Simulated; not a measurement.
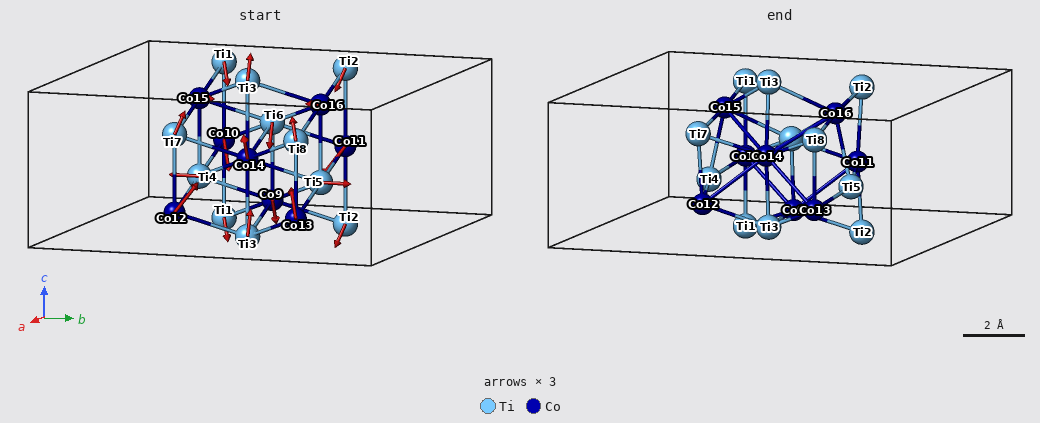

The structure of a wire of composition TiCo before (left) and after (right) a relaxation, at one scale. The red arrows give the displacements (the part carried along by the change of the cell is left out), magnified 3 times.

Style: ball-and-stick. Shown: the cell of the calculation, with the vacuum cut short, slightly off an axis.

Case: wire along [1 1 1], 16 atoms a period.

The calculation used DFT PBE, scalar-relativistic, plane waves, PAW. (plane-wave cutoff 420 eV; k-point mesh 1 × 1 × 11; occupations gaussian; smearing width 0.05 eV; collinear spin; cell relaxed at fixed a, b, alpha, beta, gamma; force threshold 0.02 eV/Å; at most 45 steps)

Q: What changed between the two?

A: The run was cut off at its time limit before the relaxation converged, so the last structure is only a point on the way. The largest moves relative to the centre of the atoms, 0.47 Å, are those of Co10, Co11, Co12 and Co13. Largest moves by element: Co 0.47 Å, Ti 0.36 Å. Along the periodic axis the drawn cell goes c 5.171 → 4.814 Å (−6.9 %). Near-neighbour distances that change, for instance: Ti4–Co14 2.586 → 3.022 Å, Co12–Co14 2.986 → 2.629 Å, Ti4–Co10 2.586 → 2.246 Å, Co14–Co15 2.986 → 2.697 Å. Among the angles between lasting bonds that change: Co11–Ti5–Co13 180.0° → 152.9°, Ti4–Co15–Ti4 180.0° → 154.5°, Co16–Ti5–Co16 180.0° → 154.5°. After 5 geometry steps the energy has fallen by 3.504 eV per cell of the calculation. The largest force component goes from 1.5 to 0.21 eV/Å. The program noted that the starting moments weren't kept. Cost: 18 min on 4 threads of Arm Neoverse V2, on a shared host, peak memory 3.5 GiB.

Limits of the set-up: the k-point mesh may be coarse for a cell with partly filled bands.
